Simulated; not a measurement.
## RbCl: 5 runs along one coordinate

System: RbCl (I4/mmm, 2 atoms in the cell).
Method: DFT, r2SCAN, PAW with the program's default frozen-core files, scalar-relativistic; levels at fixed fractional wave vectors of a strained or displaced cell, no spin polarisation.

The 5 runs differ only in the geometry, by a strain of the cell at fixed fractional positions. Against run 3, the strain is εxx = η, εyy = η and εzz = −0.25 η. The structure derives from an entry of the Crystallography Open Database.

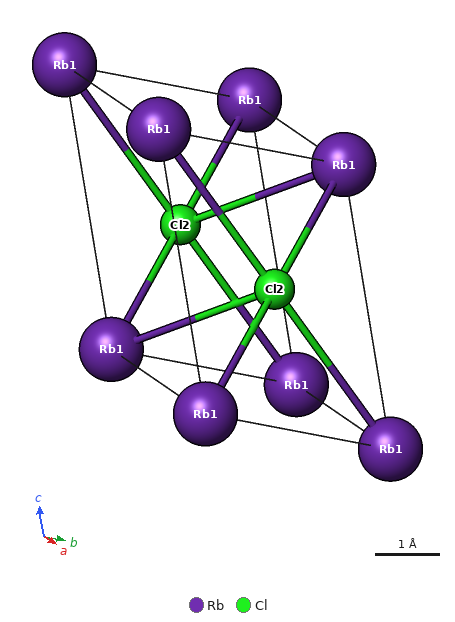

Figure 1. The structure of run 3 (ball-and-stick view of the reduced cell, seen slightly off an axis; atoms are numbered from 1 in the order of the input).

## Input of run 3
```yaml
crystal:
  lattice:
    - [3.32295094094, 3.32295094094, 0.0]
    - [-3.32295094094, 3.32295094094, 0.0]
    - [0.0, 3.32295094094, 3.30353744371]
  atoms:
    - { symbol: Rb, position: [0.0, 0.0, 0.0] }
    - { symbol: Cl, position: [0.5, 0.5, 0.0] }
kpoints:
  mp_grid: { grid: [6, 6, 6] }
scf:
  occupations: { method: fixed }
  convergence: { dr2_threshold: 1.0e-10 }
hamiltonian:
  xc: r2scan
  pseudopotentials: { kind: paw }
output:
  forces: true
  stress: true
  eigenstates:
    kpoints:
      - [0.0, 0.0, 0.0]
      - [-0.5, -0.5, -0.5]
      - [-0.5, 0.5, 0.0]
      - [0.0, 0.0, -0.5]
      - [0.0, -0.5, -0.5]
      - [0.0, 0.5, 0.0]
      - [-0.5, 0.0, 0.0]
      - [-0.5, 0.0, -0.5]
  eigenvalues: true
```

Command:
```bash
dft run input.yaml --threads 1 --pin off --max-ram 3072MiB --backend cpu --events-out ev --progress --plain --runs-dir out
```

Lattice vectors (Å) and fractional positions of run 3:
```
   3.322951    3.322951    0.000000
  -3.322951    3.322951    0.000000
   0.000000    3.322951    3.303537
Rb  0.000000  0.000000  0.000000
Cl  0.500000  0.500000  0.000000
```

Run 2 differs from it as follows:
```diff
-    - [3.32295094094, 3.32295094094, 0.0]
-    - [-3.32295094094, 3.32295094094, 0.0]
-    - [0.0, 3.32295094094, 3.30353744371]
+    - [3.27335465824, 3.27335465824, 0.0]
+    - [-3.27335465824, 3.27335465824, 0.0]
+    - [0.0, 3.27335465824, 3.31574294664]
```

## Results, with one run withheld

```csv
run,strain parameter η (%),"free energy per atom, from the lowest run given (meV)",pressure (GPa),gap on the mesh (eV)
1,−2.4864,4.27,0.70,5.65
2,−1.4924,?,?,?
3,0.0000,0.00,−0.13,5.52
4,0.4978,0.68,−0.26,5.49
5,1.4937,3.30,−0.49,5.42
```

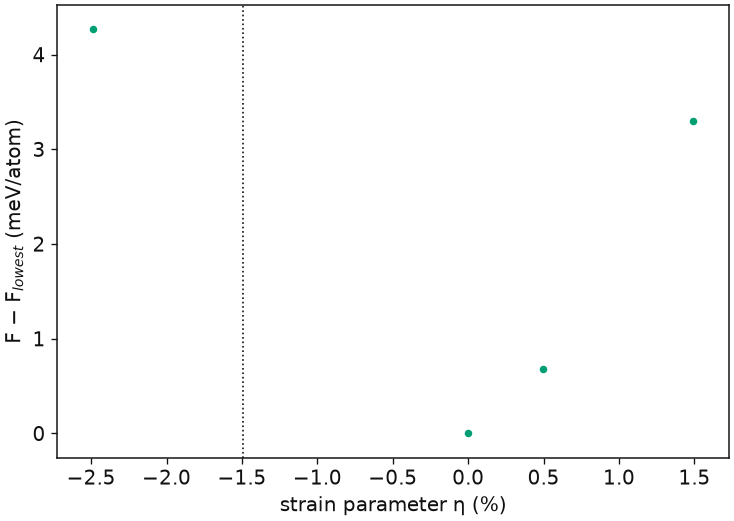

Figure 2. Free energy per atom of the runs given; the dotted line marks run 2.

Fit the runs given and predict run 2.

A quadratic polynomial in the coordinate, fitted to the 4 runs given, misses them by at most 0.04 meV per atom. With x = η + 0.1237, it reads F = −0.042975 + 0.48923 x + 0.97931 x² (meV per atom). At run 2 it gives 1.12 meV per atom, and the run itself gives 0.89. The fit has its minimum at η = −0.3735 %. The gap on the mesh goes, without turning, from 5.65 eV in run 1 to 5.42 eV in run 5; run 2 has 5.60 eV. These are gaps of this functional on this mesh, which can miss the band edges; they aren't the measured gap.

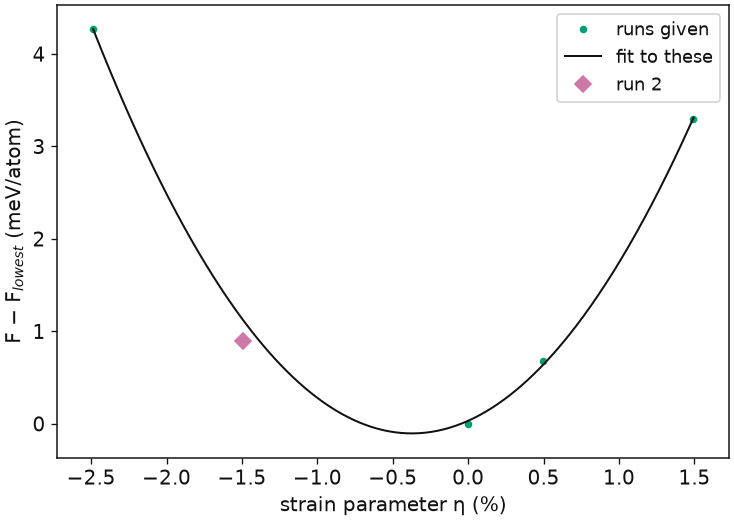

Figure 3. The fit and the withheld run.

## Output, shortened to warnings, some set-up lines, iterations and results (run 2)
```
Basis set: ecut = 500 eV, 1825 PW (Γ), exchange–correlation on 144×144×144 points (64 copies of the dense FFT grid, shifted against one another)
Symmetry: 16 space group operations
k-points: 30 of 216
Initial density: superposition of atomic densities (neutral atoms: chi_scale 0, normalization atom), corrected by the library's trained network
[...]
SCF iter   1: F=—  HF=-4365.941126 eV  |F-HF|=—  |Δ(HF+E_count)|=         —  Δρ=3.83e-3  dr2=5.02e-3  dr2_τ=1.81e-3  ethr=1.77e-3  ⟨swp⟩=6.5  Hψ=2119  notcnv=0  defer=58
SCF iter   2: F=—  HF=-4365.962287 eV  |F-HF|=—  |Δ(HF+E_count)|=   2.12e-2  Δρ=1.83e-3  dr2=8.38e-4  dr2_τ=1.13e-4  ethr=3.14e-5  ⟨swp⟩=3.0  Hψ=966  notcnv=0  defer=60
SCF iter   3: F=—  HF=-4365.962495 eV  |F-HF|=—  |Δ(HF+E_count)|=   2.08e-4  Δρ=6.29e-4  dr2=1.16e-4  dr2_τ=3.55e-5  ethr=5.23e-6  ⟨swp⟩=3.3  Hψ=640  notcnv=0  defer=60
SCF iter   4: F=—  HF=-4365.962518 eV  |F-HF|=—  |Δ(HF+E_count)|=   2.32e-5  Δρ=6.05e-5  dr2=1.56e-6  dr2_τ=1.25e-7  ethr=7.25e-7  ⟨swp⟩=2.0  Hψ=502  notcnv=0  defer=60
SCF iter   5: F=—  HF=-4365.962512 eV  |F-HF|=—  |Δ(HF+E_count)|=   6.96e-6  Δρ=1.01e-5  dr2=3.31e-8  dr2_τ=1.99e-8  ethr=9.75e-9  ⟨swp⟩=2.0  Hψ=556  notcnv=0  defer=24
SCF iter   6: F=—  HF=-4365.962512 eV  |F-HF|=—  |Δ(HF+E_count)|=   4.21e-8  Δρ=3.16e-6  dr2=4.45e-9  dr2_τ=3.18e-9  ethr=2.07e-10  ⟨swp⟩=2.0  Hψ=600  notcnv=0  defer=24
SCF iter   7: F=—  HF=-4365.962512 eV  |F-HF|=—  |Δ(HF+E_count)|=   4.43e-9  Δρ=7.37e-7  dr2=2.53e-10  dr2_τ=4.07e-12  ethr=2.78e-11  ⟨swp⟩=2.0  Hψ=599  notcnv=0  defer=24
SCF iter   8: F=-4365.962512 eV  HF=-4365.962512 eV  |F-HF|=9.09e-13  |Δ(HF+E_count)|=  1.91e-11  Δρ=1.13e-7  dr2=5.00e-12  dr2_τ=3.77e-13  ethr=1.00e-12  ⟨swp⟩=8.3  Hψ=2206  …
SCF 1 converged in 8 iterations: F = -4365.962512 eV  dr2 = 5.00e-12
NSCF: frozen V_eff on 8 k-points
SCF converged after 8 iterations
Free energy (F): -4365.962512 eV
Harris-Foulkes:  -4365.962512 eV  (|F-HF|=9.09e-13)
Internal energy: -4365.962512 eV  (E = F + TS)
E sigma→0 (E₀):  -4365.962512 eV
Fermi energy:    0.608804 eV
--- Per-component energies (eV) ---
  E_band       = -115.932350
  E_kinetic    = 355.071930
  E_local      = -807.029043  (includes V_loc(G=0)·N_el)
  E_nonlocal   = 200.417529
  E_hartree    = 220.113601
  E_xc         = -229.895136
  E_vxc        = -287.311883  (∫ρ·V_xc dr)
  E_paw        = -3301.355759  (= ΣΔE_a)
  E_vpaw       = -32.841118  (= ΣTr[D̂ρ^β])
  E_aug_tail   = 0.000036  (compensation charges beyond the density's cutoff)
  E_vtau       = 15.533036  (kinetic-family band-sum trace: ∫τ·v_τ [+ j·A + Jᵃ·Aᵃ] dr)
  E_ewald      = -803.002336
  E_core_change = -0.283334  (= ΣΔE_core)
  E_smearing   = -0.000000  (= −TS)
  E_closure    = 0.000000  (closes the sum)
  Σ components = -4365.962512   (vs F -4365.962512, Δ=0.00e0)
--- Forces (eV/Å), atoms counted from 1 ---
  atom   1  Rb     0.00000000     0.00000000     0.00000000
  atom   2  Cl    -0.00000000     0.00000000     0.00000000
  max |Σ_I F_I| component: 7.99e-30 eV/Å
--- Stress (GPa, compression-positive) ---
        0.489652      -0.000000       0.000000
        0.000000       0.489652       0.000000
        0.000000       0.000000       0.002227
  P = ⅓ Tr σ = 0.3272 GPa (3.272 kbar)
```

Cost: 5 timed runs behind this (inputs of 2 atoms) took 7.4 to 9.8 s of wall time each (median 8.3 s), on one thread of Arm Neoverse V1. The hosts were shared with other jobs. The program was a development build.
